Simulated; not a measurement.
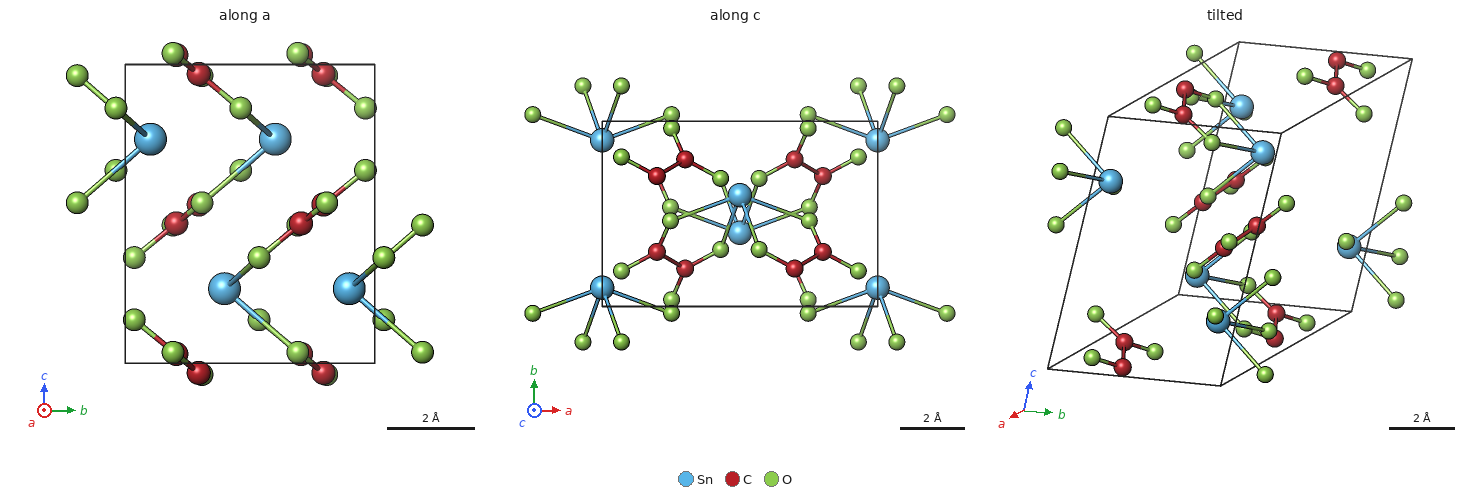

Figure: ball-and-stick view along the a axis, along the c axis and slightly off an axis. The parallelepiped is the conventional unit cell. A few atoms beyond the faces are included.

Size of the cell: a = 10.56 Å, b = 5.80 Å, c = 8.50 Å, α = 90.00°, β = 125.19°, γ = 90.00°.

Bonds are drawn for C–C up to 1.76 Å, C–O up to 1.65 Å, O–Sn up to 2.67 Å (cut-off distances).

The composition is SnC2O4.

Which Bravais lattice does it have?

Base-centred monoclinic.

What is the coordination of C?

Two O and one C in a distorted trigonal planar arrangement (about 1.3 Å to O, 1.6 Å to C).

What is the coordination of Sn?

Each Sn has four O at about 2.3 to 2.4 Å.

What kind of network do the bonds form?

The bonds build SnC2O4 chains along [101].

The model was built from a structure listed in the Materials Project. Earlier steps of the study may have refined or changed the cell and positions. An electronic-structure calculation with the program was run on it.

Time and hardware: the run behind this (14 atoms in its input) needed 50 s of wall time on one thread of Arm Neoverse V2. The host was shared, so the time is rough. The program was a development build.
